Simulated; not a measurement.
## Electronic structure of TePd in real space

The calculation's input:

```
crystal:
  lattice:
    - [4.1521, 0.0, 0.0]
    - [-2.07605, 3.5958240791, 0.0]
    - [0.0, 0.0, 5.6719]
  atoms:
    - { symbol: Te, position: [0.6666666667, 0.3333333333, 0.75] }
    - { symbol: Te, position: [0.3333333333, 0.6666666667, 0.25] }
    - { symbol: Pd, position: [0.0, 0.0, 0.5] }
    - { symbol: Pd, position: [0.0, 0.0, 0.0] }
kpoints:
  mp_grid: { grid: [7, 7, 5] }
scf:
  occupations: { method: fermi_dirac, width: 0.05 }
hamiltonian:
  xc: pbesol
  pseudopotentials: { kind: all_electron, datasets: crystal }
output:
  forces: true
  stress: true
  eigenvalues: true
  dos: { projected: false, de: 0.1, e_range: [-14, 10] }
  elf: true
  volumetric_format: npy
```

Launched as:

```sh
dft run input.yaml --threads 2 --pin off --max-ram 8192MiB --backend cpu --events-out ev --progress --plain --runs-dir out
```

Below, planes, directions and counts refer to the conventional cell (a = 4.15 Å, b = 4.15 Å, c = 5.67 Å, α = 90.00°, β = 90.00°, γ = 120.00°).

Space group P6₃/mmc.

Computed with an electronic-structure code, Kohn-Sham DFT of a periodic cell, PBEsol, all-electron PAW datasets made for the crystal.

In a PAW calculation such maps are meaningful between the atoms, not at the nuclei.

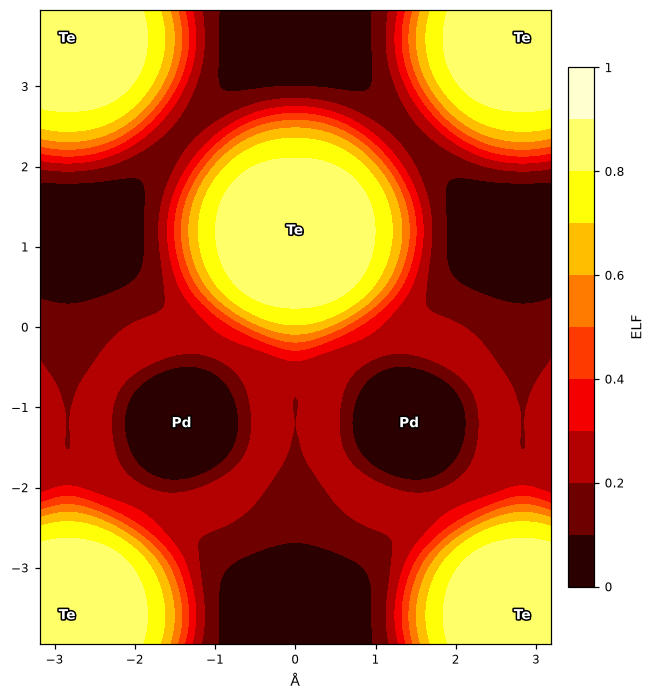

Figure 1. ELF on the (110) plane of the conventional cell.

Describe what can be read from this map.

The section cuts through Te and Pd sites. Te–Pd (2.79 Å): the ELF is about 0.45 at the midpoint.

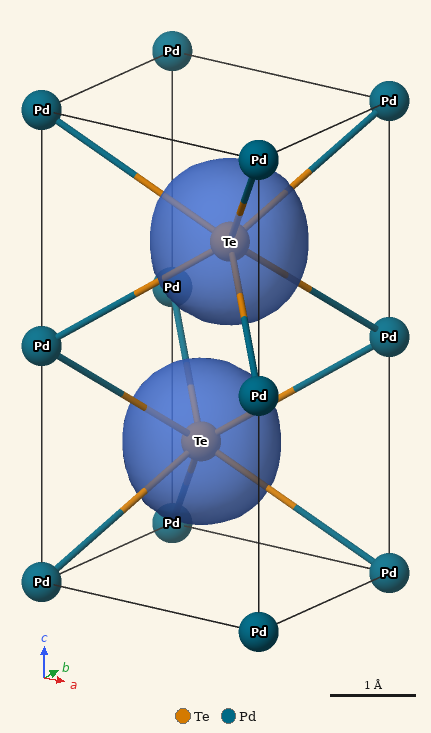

Figure 2. Isosurface of the electron localisation function at 0.8 (blue), seen slightly off an axis. Core shells are left out. Sticks mark near contacts.

Describe the localisation domains.

At this value the surface marks out two regions wrapped around Te (the valence shell of each), counted in one cell of 4 atoms. Regions shared between cells count once.

Does the calculation give a band gap?

It has no gap at the Fermi level in this calculation; for some compounds with open d or f shells that is a failure of the functional, or of the magnetic order tried, and not a property.

Run time: the run behind this (4 atoms in its input) took 6.8 s on 2 threads of Arm Neoverse V2, with a peak memory of 0.59 GiB. The host was shared, and the program was a development build.
